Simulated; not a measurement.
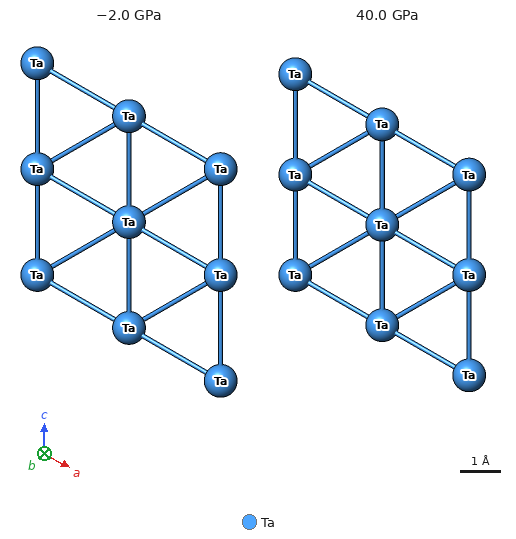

Solid Ta (set up in Im-3m), relaxed (cell and atoms) at several target pressures. The picture shows the first and the last member. Style: ball-and-stick. Shown: the cell of the calculation, repeated 2 × 1 × 2 with one cell outlined, along the b axis.

Computed with an electronic-structure code: DFT r2SCAN, scalar-relativistic, plane waves, PAW. (plane-wave cutoff 500 eV; k-point mesh 18 × 18 × 18; occupations gaussian; smearing width 0.1 eV; no spin polarisation; cell and atoms relaxed; force threshold 0.008 eV/Å)

```json
{"pressure (GPa)": "−2.0", "volume (Å³/atom)": "18.232", "a (Å)": "2.872"}
{"pressure (GPa)": "0.0", "volume (Å³/atom)": "18.045", "a (Å)": "2.862"}
{"pressure (GPa)": "2.0", "volume (Å³/atom)": "17.875", "a (Å)": "2.853"}
{"pressure (GPa)": "5.0", "volume (Å³/atom)": "17.618", "a (Å)": "2.839"}
{"pressure (GPa)": "10.0", "volume (Å³/atom)": "?", "a (Å)": "?"}
{"pressure (GPa)": "20.0", "volume (Å³/atom)": "16.570", "a (Å)": "2.782"}
{"pressure (GPa)": "40.0", "volume (Å³/atom)": "15.540", "a (Å)": "2.723"}
```

Fill in the missing row.

Murnaghan's form V = V₀(1 + B′P/B₀)^(−1/B′), with V₀ = 18.045 Å³ from the row at zero pressure, fits the other rows with B₀ = 199 GPa and B′ = 3.77 (largest miss 0.007 Å³). At 10.0 GPa it gives 18.045 × (1 + 3.77 × 10.0/199)^(−1/3.77) = 17.233 Å³ per atom. The calculation gives 17.233 Å³/atom (a = 2.818 Å). The estimate is right to the digits shown. From the first member to the last: Ta–Ta 3.316 → 3.144 Å, Ta–Ta 2.872 → 2.723 Å.

The whole series:

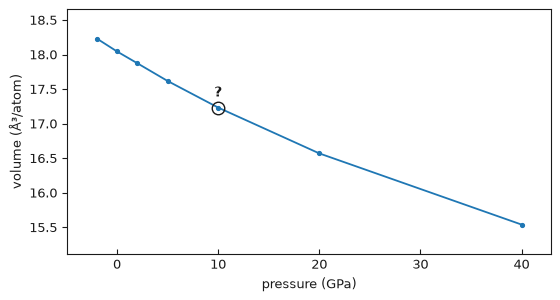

Cost: 7 of the runs behind this took 12 to 24 s of wall time each (median 22 s), on one thread of Arm Neoverse V1. Of these: r2SCAN cell relaxation, 24 s. Launch command: `dft run input.yaml --threads 1 --pin off --max-ram 2560MiB --backend cpu --events-out ev --progress --plain --runs-dir out`. The hosts were shared, so the times are rough. The program was a development build.
